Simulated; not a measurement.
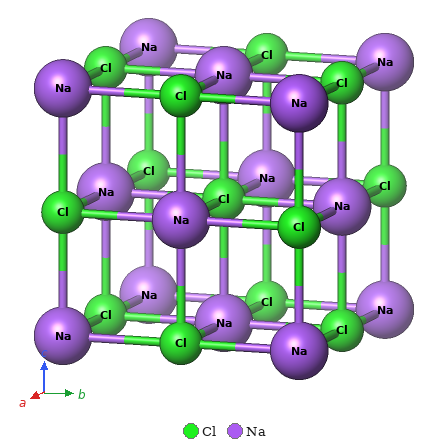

System: NaCl, space group Fm-3m (No. 225). The picture shows the conventional cell.

Structure:
```xyz
2
Lattice="0.0000 2.7941 2.7941 2.7941 0.0000 2.7941 2.7941 2.7941 0.0000" Properties=species:S:1:pos:R:3 pbc="T T T"
Cl    2.7941    2.7941    2.7941
Na    0.0000    0.0000    0.0000
```

Calculation: plane-wave DFT, no spin polarisation; energies at scaled volumes of the given cell, shape and fractions fixed, counted from the fit's minimum, third-order Birch-Murnaghan fit. Level: PBEsol0.

- k mesh: 4×4×4
- occupations: Fermi–Dirac
- smearing width: 0.05 eV
- potentials: built-in PAW
- wave cutoff: 420 eV
- density cutoff: 1680 eV

Describe the result: the energy and pressure against volume. The volume takes the values 20.50, 20.94, 21.38, 21.81, 22.25, 22.69, 23.12 Å³/atom.

A third-order Birch–Murnaghan fit gives V0 = 21.73 Å³/atom, B0 = 27 GPa and B′ = 4.7. The energy is 6.48 meV/atom at volume 20.50 Å³/atom and 6.68 meV/atom at 23.12 Å³/atom; the lowest computed point is at volume 21.81 Å³/atom (0.03 meV/atom). The pressure falls from 1.79 GPa at volume 20.50 Å³/atom to −1.45 GPa at 23.12 Å³/atom, and changes sign near 21.73 Å³/atom.

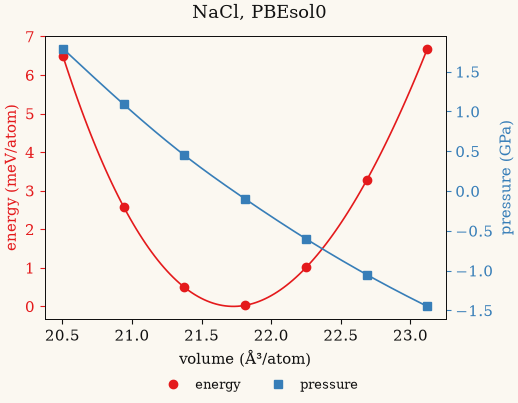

Caveats: coarse k mesh.

Time and hardware: the PBEsol0 equation of state behind this (2 atoms in its input) took 43 s of wall time on 2 threads of Intel Xeon Platinum 8175M (Skylake/Cascade Lake). The host was shared, so the time is rough. The program was a development build.
